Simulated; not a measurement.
**Geometry relaxation of CrGa15P16 (part 2 of 2)**

The same run, continued: CrGa15P16 (defect cell, 32 atoms in the cell); DFT, PBE, plane waves, PAW, spin-polarised; cutoff 420 eV, 2×2×2 k-mesh, Gaussian smearing of 0.01 eV, collinear spins. The structure derives from a Materials Project entry. Some settings of this run were made unusual or wrong on purpose.

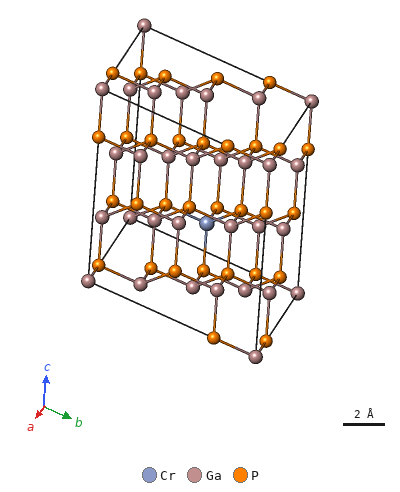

Fig. 1: The geometry at step 2 of the log (ball-and-stick view of the cell of the calculation, seen slightly off an axis).

**Output, continued**
```
  k-point 0 ↑: bands = ["-65.6060", "-36.9732", "-36.9732", "-36.9732", "-7.8287", "-7.8287", "-7.8287", "-7.8284", "-7.8284", "-7.8284", "-7.8282", "-7.8282", "-7.8277", "-7.8058", "-7.8058", "-7.8058", "-7.7818", "-7.7722", "-7.7722", "-7.7722", "-7.7315", "-7.7315", "-7.7315", "-7.7312", "-7.7312", "-7.7259", "-7.7259", "-7.7259", "-7.7099", "-7.7099", "-7.7099", "-7.7099", "-7.7099", "-7.7099", "-7.7092", "-7.7090", "-7.7090", "-7.7066", "-7.7066", "-7.7066",
      "-7.7038", "-7.7038", "-7.7038", "-7.7025", "-7.7025", "-7.7025", "-7.7020", "-7.7020", "-7.7017", "-7.6692", "-7.6692", "-7.6692", "-7.6679", "-7.6679", "-7.6679", "-7.6673", "-7.6673", "-7.6673", "-7.6668", "-7.6630", "-7.6630", "-7.6540", "-7.6540", "-7.6540", "-7.6538", "-7.6538", "-7.6538", "-7.6481", "-7.6481", "-7.6451", "-7.6451", "-7.6451", "-7.6447", "-7.6440", "-7.6440", "-7.6440", "-7.6422", "-7.6422", "-7.6422", "-4.7703",
      "-4.7703", "-4.7703", "-4.5788", "-3.2486", "-3.2486", "-3.2486", "-3.2465", "-3.2465", "-3.2448", "-3.2448", "-3.2448", "-3.1824", "-3.1824", "-3.1824", "-2.9063", "0.7131", "0.7131", "0.7131", "0.7311", "0.7311", "0.7467", "0.7467", "0.7467", "0.7784", "0.7784", "0.7784", "2.0112", "2.8756", "2.8756", "2.8756", "3.2950", "3.4472", "3.4472", "3.5649", "3.5649", "3.5649", "3.6438", "3.6438", "3.6438", "3.8028",
      "3.8028", "3.8028", "4.1906", "4.6458", "4.6458", "4.6458", "4.6677", "4.6677", "4.7912", "4.7912", "4.7912", "4.7930", "4.8197", "4.8197", "4.8197", "5.5711", "5.5711", "5.5711", "5.6928", "5.6928", "6.1164", "6.1164", "6.1164", "6.3311", "6.3311", "7.5119", "7.5119", "7.5119", "8.8436", "8.8436", "8.8436", "8.9502", "9.2266", "9.2266", "9.2266", "9.2421", "9.2421", "9.2421", "9.4812", "9.4812",
      "9.5202", "9.5202", "9.5202", "10.1417", "11.4760", "11.4760", "11.4760", "11.5162", "11.5162", "11.5645", "11.5645", "11.5645", "11.5778", "11.5778", "11.5778", "11.6480", "11.6480"]
  k-point 1 ↑: bands = ["-65.6060", "-36.9732", "-36.9732", "-36.9732", "-7.8396", "-7.8396", "-7.8360", "-7.8272", "-7.8236", "-7.8236", "-7.8211", "-7.8149", "-7.8109", "-7.8109", "-7.8061", "-7.8042", "-7.7920", "-7.7823", "-7.7823", "-7.7586", "-7.7345", "-7.7345", "-7.7215", "-7.7210", "-7.7206", "-7.7206", "-7.7206", "-7.7201", "-7.7201", "-7.7194", "-7.7191", "-7.7188", "-7.7175", "-7.7175", "-7.7166", "-7.7149", "-7.7149", "-7.7148", "-7.7135", "-7.7059",
      "-7.7059", "-7.6988", "-7.6980", "-7.6980", "-7.6979", "-7.6957", "-7.6957", "-7.6941", "-7.6891", "-7.6796", "-7.6777", "-7.6756", "-7.6659", "-7.6659", "-7.6641", "-7.6638", "-7.6638", "-7.6637", "-7.6613", "-7.6603", "-7.6569", "-7.6533", "-7.6526", "-7.6526", "-7.6520", "-7.6513", "-7.6513", "-7.6507", "-7.6500", "-7.6500", "-7.6488", "-7.6486", "-7.6479", "-7.6472", "-7.6464", "-7.6464", "-7.6413", "-7.6404", "-7.6390", "-5.2089",
      "-4.3128", "-4.2911", "-4.2911", "-4.1566", "-3.6362", "-3.6313", "-3.6313", "-3.5227", "-3.3493", "-2.9980", "-2.9839", "-2.9839", "-2.8627", "-2.6411", "-2.6411", "0.2248", "0.3112", "0.6428", "0.6587", "0.6587", "0.6994", "0.7622", "0.7622", "0.7868", "1.0699", "1.7104", "2.3941", "2.3941", "2.4448", "2.9795", "2.9935", "3.1020", "3.1020", "3.2542", "3.6308", "3.8179", "3.8227", "3.8227", "4.2153", "4.2153",
      "4.2636", "4.3391", "4.3953", "4.4370", "4.4370", "4.5281", "4.5281", "4.5352", "4.5706", "4.6345", "4.6596", "4.6596", "5.1366", "5.2037", "5.2653", "5.2653", "5.2782", "5.5626", "5.5874", "5.5874", "5.6518", "5.9865", "5.9865", "6.0499", "6.2950", "7.1702", "7.3871", "7.3871", "8.5969", "9.3253", "9.3435", "9.3435", "9.4709", "9.6033", "9.6637", "9.6637", "9.7503", "9.7711", "9.8203", "10.0200",
      "10.1206", "10.1206", "10.2432", "10.2943", "10.4403", "10.4692", "10.4692", "10.6672", "10.7516", "10.8758", "10.8758", "11.4363", "11.4680", "11.4680", "11.5741", "11.6508", "11.6508"]
  k-point 0 ↓: bands = ["-62.7924", "-34.2050", "-34.2050", "-34.2050", "-7.8271", "-7.8271", "-7.8271", "-7.8266", "-7.8266", "-7.8266", "-7.8264", "-7.8264", "-7.8255", "-7.8031", "-7.8031", "-7.8031", "-7.7797", "-7.7697", "-7.7697", "-7.7697", "-7.7292", "-7.7292", "-7.7292", "-7.7290", "-7.7290", "-7.7235", "-7.7235", "-7.7235", "-7.7080", "-7.7080", "-7.7080", "-7.7080", "-7.7071", "-7.7071", "-7.7071", "-7.7065", "-7.7065", "-7.7048", "-7.7048", "-7.7048",
      "-7.7013", "-7.7013", "-7.7013", "-7.7002", "-7.7002", "-7.7002", "-7.7000", "-7.7000", "-7.6987", "-7.6667", "-7.6667", "-7.6667", "-7.6662", "-7.6662", "-7.6662", "-7.6644", "-7.6644", "-7.6644", "-7.6639", "-7.6604", "-7.6604", "-7.6517", "-7.6517", "-7.6517", "-7.6515", "-7.6515", "-7.6515", "-7.6451", "-7.6451", "-7.6426", "-7.6426", "-7.6426", "-7.6424", "-7.6413", "-7.6413", "-7.6413", "-7.6400", "-7.6400", "-7.6400", "-4.7701",
      "-4.7701", "-4.7701", "-4.5759", "-3.2485", "-3.2485", "-3.2485", "-3.2447", "-3.2447", "-3.2428", "-3.2428", "-3.2428", "-3.2070", "-3.2070", "-3.2070", "-2.9018", "0.7210", "0.7210", "0.7210", "0.7441", "0.7441", "0.7543", "0.7543", "0.7543", "0.7892", "0.7892", "0.7892", "2.0913", "2.9207", "2.9207", "2.9207", "3.3291", "3.5622", "3.5622", "3.5998", "3.5998", "3.5998", "3.6499", "3.6499", "3.6499", "3.8283",
      "3.8283", "3.8283", "4.3361", "4.7643", "4.7643", "4.7897", "4.7897", "4.7897", "4.7989", "4.8170", "4.8170", "4.8170", "4.9217", "4.9217", "4.9217", "5.8667", "5.8667", "5.8667", "6.0774", "6.0774", "6.1141", "6.1141", "6.1141", "8.0897", "8.0897", "8.5449", "8.5449", "8.5449", "8.8677", "8.8677", "8.8677", "8.9613", "9.2326", "9.2326", "9.2326", "9.2591", "9.2591", "9.2591", "9.7855", "9.7855",
      "9.7855", "9.9324", "9.9324", "10.2344", "11.4824", "11.4824", "11.4824", "11.5374", "11.5374", "11.5625", "11.5625", "11.5625", "11.5854", "11.5854", "11.5854", "11.6706", "11.6706"]
  k-point 1 ↓: bands = ["-62.7924", "-34.2050", "-34.2050", "-34.2050", "-7.8379", "-7.8379", "-7.8341", "-7.8255", "-7.8218", "-7.8218", "-7.8192", "-7.8130", "-7.8090", "-7.8090", "-7.8034", "-7.8017", "-7.7891", "-7.7797", "-7.7797", "-7.7563", "-7.7322", "-7.7322", "-7.7191", "-7.7184", "-7.7183", "-7.7183", "-7.7183", "-7.7175", "-7.7175", "-7.7175", "-7.7174", "-7.7159", "-7.7158", "-7.7158", "-7.7143", "-7.7127", "-7.7123", "-7.7123", "-7.7107", "-7.7043",
      "-7.7043", "-7.6964", "-7.6964", "-7.6963", "-7.6950", "-7.6930", "-7.6930", "-7.6925", "-7.6863", "-7.6771", "-7.6749", "-7.6734", "-7.6635", "-7.6635", "-7.6620", "-7.6617", "-7.6608", "-7.6608", "-7.6587", "-7.6580", "-7.6546", "-7.6509", "-7.6500", "-7.6500", "-7.6497", "-7.6484", "-7.6484", "-7.6478", "-7.6476", "-7.6476", "-7.6470", "-7.6464", "-7.6455", "-7.6453", "-7.6434", "-7.6434", "-7.6388", "-7.6380", "-7.6365", "-5.2070",
      "-4.3104", "-4.2937", "-4.2937", "-4.1549", "-3.6401", "-3.6359", "-3.6359", "-3.5224", "-3.3556", "-2.9969", "-2.9906", "-2.9906", "-2.8719", "-2.6508", "-2.6508", "0.2367", "0.3195", "0.6489", "0.6669", "0.6669", "0.7031", "0.7752", "0.7752", "0.7977", "1.0876", "1.7653", "2.4291", "2.4291", "2.4531", "3.0194", "3.0310", "3.1147", "3.1147", "3.4119", "3.6795", "3.8426", "3.8426", "3.8521", "4.3869", "4.3869",
      "4.4348", "4.4380", "4.4380", "4.4414", "4.5271", "4.5363", "4.5373", "4.5373", "4.5821", "4.7114", "4.7114", "4.8221", "5.3292", "5.4301", "5.4611", "5.4988", "5.4988", "5.5922", "5.6274", "5.6274", "5.6501", "6.0528", "6.0528", "8.0611", "8.2783", "8.3274", "8.5046", "8.5046", "8.7960", "9.3486", "9.3665", "9.3665", "9.5172", "9.7305", "9.7305", "9.7627", "9.8184", "9.8749", "10.0280", "10.0537",
      "10.1759", "10.1759", "10.2850", "10.3447", "10.5781", "10.5781", "10.5867", "10.6818", "10.7897", "10.9217", "10.9217", "11.4925", "11.4925", "11.5153", "11.6066", "11.6771", "11.6771"]
--- Relaxed structure (2 steps of the walk, 2 accepted, 0 SCFs on fresh bases) ---
  F+E_penalty+E_count = -72226.22904457 eV   max|allowed force component| = 6.098e-3 eV/Å
  atoms:
    - { symbol: Cr, position: [0.25, 0.5, 0.25] }
    - { symbol: Ga, position: [0.49963434939999996, 0.2503080402999999, 0.25] }
    - { symbol: Ga, position: [0.75, 0.0, 0.25] }
    - { symbol: Ga, position: [0.75, 0.5, 0.75] }
    - { symbol: Ga, position: [0.00030804030000000464, 0.49999999999999994, 0.4996343493999999] }
    - { symbol: Ga, position: [0.25000000000000006, 0.2503080403, 0.49963434939999996] }
    - { symbol: Ga, position: [0.4996919597, -0.0006736909000000258, 0.4996919597] }
    - { symbol: Ga, position: [0.7493263091, 0.7496919597, 0.4996919597] }
    - { symbol: Ga, position: [1.0003080403, 0.7496343494, 0.25] }
    - { symbol: Ga, position: [0.49963434939999996, 0.5, 0.0003080403] }
    - { symbol: Ga, position: [0.7506736908999999, 0.25036565059999993, 0.00036565060000001703] }
    - { symbol: Ga, position: [0.0003656505999999615, 0.25036565059999993, 0.7506736908999998] }
    - { symbol: Ga, position: [0.25, 1.0, 0.75] }
    - { symbol: Ga, position: [0.4996919597, 0.7496919597, 0.7493263091] }
    - { symbol: Ga, position: [0.00036565059999999996, 0.0006736908999999999, 0.00036565059999999996] }
    - { symbol: Ga, position: [0.25, 0.7496343493999998, 0.0003080403000000065] }
    - { symbol: P, position: [0.25, 0.5, 0.003957347899999977] }
    - { symbol: P, position: [0.5001247017, 0.2501041195, 0.00010411949999999948] }
    - { symbol: P, position: [0.7499794177999999, -2.0582200000063278e-5, -0.00012470170000000724] }
    - { symbol: P, position: [0.7500205822, 0.5, 0.4998958805] }
    - { symbol: P, position: [0.003957347900000033, 0.49999999999999994, 0.24999999999999994] }
    - { symbol: P, position: [0.25, 0.2539573479, 0.25] }
    - { symbol: P, position: [0.4998958805, 2.0582200000021644e-5, 0.25] }
    - { symbol: P, position: [0.7500205821999999, 0.7498958805, 0.24999999999999997] }
    - { symbol: P, position: [0.00010411949999999948, 0.7501247017, 0.00010411949999999948] }
    - { symbol: P, position: [0.4998958805, 0.5, 0.7500205822] }
    - { symbol: P, position: [0.7499794177999999, 0.2498752983, 0.7499794177999999] }
    - { symbol: P, position: [0.00010411949999999948, 0.2501041195, 0.5001247017] }
    - { symbol: P, position: [0.25, 2.0582200000021644e-5, 0.4998958805] }
    - { symbol: P, position: [0.49604265209999987, 0.7460426520999999, 0.4960426520999999] }
    - { symbol: P, position: [-0.00012470170000000724, -2.0582200000063278e-5, 0.7499794177999999] }
    - { symbol: P, position: [0.24999999999999997, 0.7498958805, 0.7500205821999999] }
settings of this run that can trade accuracy for cost: basis.ecutrho_ratio < 4. Do not mix this run's numbers with those of runs without the same settings; the input reference describes each key
```

**Trajectory as extended XYZ (Å, eV, eV/Å), 2 frames, from step=1 to step=2**
```
32
Lattice="5.5051 5.5051 -5.5051 -5.5051 -5.5051 -5.5051 -5.5051 5.5051 5.5051" Properties=species:S:1:pos:R:3:forces:R:3 step=1 energy=-72226.22904
Cr   -2.7526    0.0000   -2.7526    0.0000   0.0000   0.0000
Ga   -0.0037    2.7489   -2.7522    0.0061   0.0061  -0.0035
Ga    2.7526    5.5051   -2.7526    0.0000   0.0000   0.0000
Ga   -2.7526    5.5051   -2.7526    0.0000   0.0000   0.0000
Ga   -5.5014   -0.0003   -0.0037   -0.0061   0.0035   0.0061
Ga   -2.7522    2.7489   -0.0037   -0.0035   0.0061   0.0061
Ga    0.0037    5.5054    0.0037   -0.0061  -0.0035  -0.0061
Ga   -2.7529    2.7489   -5.5014    0.0035   0.0061  -0.0061
Ga    0.0037    2.7563   -8.2574   -0.0061  -0.0061  -0.0035
Ga   -0.0037   -0.0003   -5.5014    0.0061   0.0035  -0.0061
Ga    2.7522    2.7563   -5.5088    0.0035  -0.0061   0.0061
Ga   -5.5088    2.7563    2.7522    0.0061  -0.0061   0.0035
Ga   -8.2577    0.0000   -2.7526    0.0000   0.0000   0.0000
Ga   -5.5014    2.7489   -2.7529   -0.0061   0.0061   0.0035
Ga   -0.0037    0.0003   -0.0037    0.0061  -0.0035   0.0061
Ga   -2.7522   -2.7489   -5.5014   -0.0035  -0.0061  -0.0061
P    -1.3981   -1.3545   -4.1071    0.0011  -0.0011  -0.0011
P     1.3758    1.3770   -4.1295   -0.0047  -0.0009   0.0009
P     4.1295    4.1282   -4.1293   -0.0009   0.0009  -0.0047
P    -1.3756    4.1284   -4.1295   -0.0009  -0.0047   0.0009
P    -4.1071   -1.3545   -1.3981   -0.0011  -0.0011   0.0011
P    -1.3981    1.3545   -1.3981    0.0011   0.0011   0.0011
P     1.3756    4.1282   -1.3758    0.0009   0.0009   0.0047
P    -1.3756    1.3770   -6.8809   -0.0009  -0.0009   0.0047
P    -4.1295   -4.1284   -4.1295    0.0009   0.0047   0.0009
P    -4.1295    4.1284   -1.3756    0.0009  -0.0047  -0.0009
P    -1.3756    6.8819   -1.3756   -0.0009   0.0047  -0.0009
P    -4.1295    1.3770    1.3758    0.0009  -0.0009  -0.0047
P    -1.3758    4.1282    1.3756    0.0047   0.0009   0.0009
P    -4.1071    1.3545   -4.1071   -0.0011   0.0011  -0.0011
P    -4.1293    4.1282    4.1295   -0.0047   0.0009  -0.0009
P    -6.8809    1.3770   -1.3756    0.0047  -0.0009  -0.0009
32
Lattice="5.5051 5.5051 -5.5051 -5.5051 -5.5051 -5.5051 -5.5051 5.5051 5.5051" Properties=species:S:1:pos:R:3:forces:R:3 step=2 energy=-72226.22905
Cr   -2.7526    0.0000   -2.7526    0.0000   0.0000   0.0000
Ga   -0.0037    2.7489   -2.7522    0.0061   0.0061  -0.0035
Ga    2.7526    5.5051   -2.7526    0.0000   0.0000   0.0000
Ga   -2.7526    5.5051   -2.7526    0.0000   0.0000   0.0000
Ga   -5.5014   -0.0003   -0.0037   -0.0061   0.0035   0.0061
Ga   -2.7522    2.7489   -0.0037   -0.0035   0.0061   0.0061
Ga    0.0037    5.5054    0.0037   -0.0061  -0.0035  -0.0061
Ga   -2.7529    2.7489   -5.5014    0.0035   0.0061  -0.0061
Ga    0.0037    2.7563   -8.2574   -0.0061  -0.0061  -0.0035
Ga   -0.0037   -0.0003   -5.5014    0.0061   0.0035  -0.0061
Ga    2.7522    2.7563   -5.5088    0.0035  -0.0061   0.0061
Ga   -5.5088    2.7563    2.7522    0.0061  -0.0061   0.0035
Ga   -8.2577    0.0000   -2.7526    0.0000   0.0000   0.0000
Ga   -5.5014    2.7489   -2.7529   -0.0061   0.0061   0.0035
Ga   -0.0037    0.0003   -0.0037    0.0061  -0.0035   0.0061
Ga   -2.7522   -2.7489   -5.5014   -0.0035  -0.0061  -0.0061
P    -1.3981   -1.3545   -4.1071    0.0009  -0.0009  -0.0009
P     1.3758    1.3770   -4.1295   -0.0047  -0.0009   0.0009
P     4.1295    4.1282   -4.1293   -0.0009   0.0009  -0.0047
P    -1.3756    4.1284   -4.1295   -0.0009  -0.0047   0.0009
P    -4.1071   -1.3545   -1.3981   -0.0009  -0.0009   0.0009
P    -1.3981    1.3545   -1.3981    0.0009   0.0009   0.0009
P     1.3756    4.1282   -1.3758    0.0009   0.0009   0.0047
P    -1.3756    1.3770   -6.8809   -0.0009  -0.0009   0.0047
P    -4.1295   -4.1284   -4.1295    0.0009   0.0047   0.0009
P    -4.1295    4.1284   -1.3756    0.0009  -0.0047  -0.0009
P    -1.3756    6.8819   -1.3756   -0.0009   0.0047  -0.0009
P    -4.1295    1.3770    1.3758    0.0009  -0.0009  -0.0047
P    -1.3758    4.1282    1.3756    0.0047   0.0009   0.0009
P    -4.1071    1.3545   -4.1071   -0.0009   0.0009  -0.0009
P    -4.1293    4.1282    4.1295   -0.0047   0.0009  -0.0009
P    -6.8809    1.3770   -1.3756    0.0047  -0.0009  -0.0009
```

A run of the calculation behind this (32 atoms in its input) needed 75 s on 4 threads of Arm Neoverse V1, with a peak memory of 2.2 GiB. The command was `dft run input.yaml --threads 4 --pin off --max-ram 6144MiB --backend cpu --events-out ev --progress --plain --runs-dir out`. The host was shared, so the time is rough. The program was a development build.
